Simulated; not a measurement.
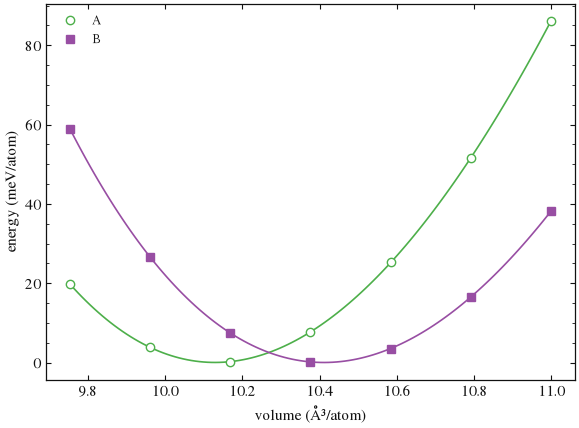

The figure compares two calculations of the energy against volume, each curve from its own zero. The first is for WC, space group P-6m2 (No. 187).

The cell holds 2 atoms.

Computed with an electronic-structure code: plane-wave DFT, no spin polarisation; energies at scaled volumes of the given cell, shape and fractions fixed, counted from the fit's minimum, third-order Birch-Murnaghan fit. Level: LDA.

```
       setting        value
        k mesh      10×10×9
   occupations  Fermi–Dirac
smearing width      0.05 eV
    potentials   built-in PAW
   wave cutoff       420 eV
density cutoff      1680 eV
```

In the second, the level changes from LDA to r2SCAN. The second calculation uses wave cutoff 500.0 eV.

> Which of A and B is the second calculation, and what did the change do?

B. The equilibrium volume rises from 10.13 to 10.41 Å³/atom (+2.8 %) and the bulk modulus falls from 426 to 406 GPa (−4.7 %).

For both, limits of the calculation: the atomic fractions, and in a volume scan the shape, are frozen while scaling, which makes layered, chain and framework solids too stiff.

V0 and the bulk modulus come from third-order Birch–Murnaghan fits.

Timing: 16 timed runs behind this (inputs of 2 atoms) took 1.2 to 22 s of wall time each (median 2.7 s), on 1 to 2 threads of Arm Neoverse V1 or Intel Xeon at 2.3 GHz. The hosts were shared with other jobs. The program was a development build.
